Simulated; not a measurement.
Input of the run:

```yaml
crystal:
  lattice:
    - [3.635035, -2.39502, 0.0]
    - [3.635035, 2.39502, 0.0]
    - [0.0, 0.0, 9.79344]
  atoms:
    - { symbol: I, position: [0.6493, 0.3507, 0.3844] }
    - { symbol: I, position: [0.1493, 0.8507, 0.1156] }
    - { symbol: I, position: [0.3507, 0.6493, 0.6156] }
    - { symbol: I, position: [0.8507, 0.1493, 0.8844] }
kpoints:
  mp_grid: { grid: [7, 7, 3] }
  band_path:
    path:
      - [0.0, 0.0, 0.0]
      - [0.3585278261, -0.3585278261, 0.0]
      - [0.0, -0.5, 0.0]
      - [0.0, -0.5, -0.5]
      - [0.3585278261, -0.3585278261, -0.5]
      - [0.0, 0.0, -0.5]
      - [0.0, 0.0, 0.0]
      - [-0.5, -0.5, 0.0]
    npoints: 6
scf:
  occupations: { method: fermi_dirac, width: 0.05 }
hamiltonian:
  xc: r2scan
  pseudopotentials: { kind: all_electron, lapw: { basis_error: 0.002 } }
output:
  forces: true
  stress: true
  eigenvalues: true
```

System: I, space group Cmce (No. 64), 4 atoms in the primitive cell.

r2SCAN, all-electron LAPW, no spin polarisation, no spin-orbit coupling, 7×7×3 k mesh.

Predict the main features of the band structure. The path is Γ–X–S–R–A–Z–Γ–Y.

The material is gapped. The gap along this path is 1.54 eV and indirect, from the valence-band top at R to the conduction-band bottom at Y; the smallest direct gap is 1.69 eV, at Γ. At Γ the top valence band lies only 0.05 eV lower. Two bands meet at the valence-band top at R: it is doubly degenerate (spin aside). The top valence band spans 0.6 eV and the lowest conduction band 0.9 eV. The direct gaps are 1.69 eV at Γ, 2.20 eV at X and 2.92 eV at S.

Spin-orbit coupling is left out, which matters for I. LDA, GGA and most meta-GGA functionals understate gaps. In reduced coordinates of the cell that was run, X is (0.359, −0.359, 0), S is (0, −0.5, 0), R is (0, −0.5, −0.5), A is (0.359, −0.359, −0.5), Z is (0, 0, −0.5) and Y is (−0.5, −0.5, 0).

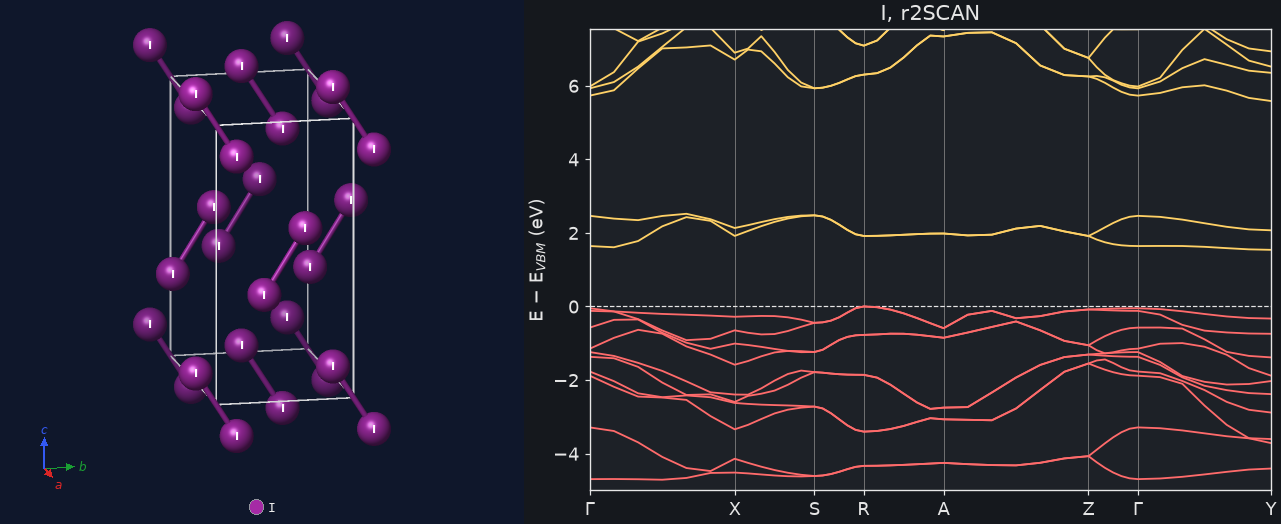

Band structure, beside the structure. Energies are counted from the top of the valence band. The path runs straight from each named point to the next. The path has few k points, so lines between them are rough.

The r2SCAN band structure behind this (4 atoms in its input) needed 47 s on 2 threads of Arm Neoverse V2, with a peak memory of 0.66 GiB. Command: `dft run input.yaml --threads 2 --pin off --max-ram 8192MiB --backend cpu --events-out ev --progress --plain --runs-dir out`. The host was shared, so the time is rough. The program was a development build.
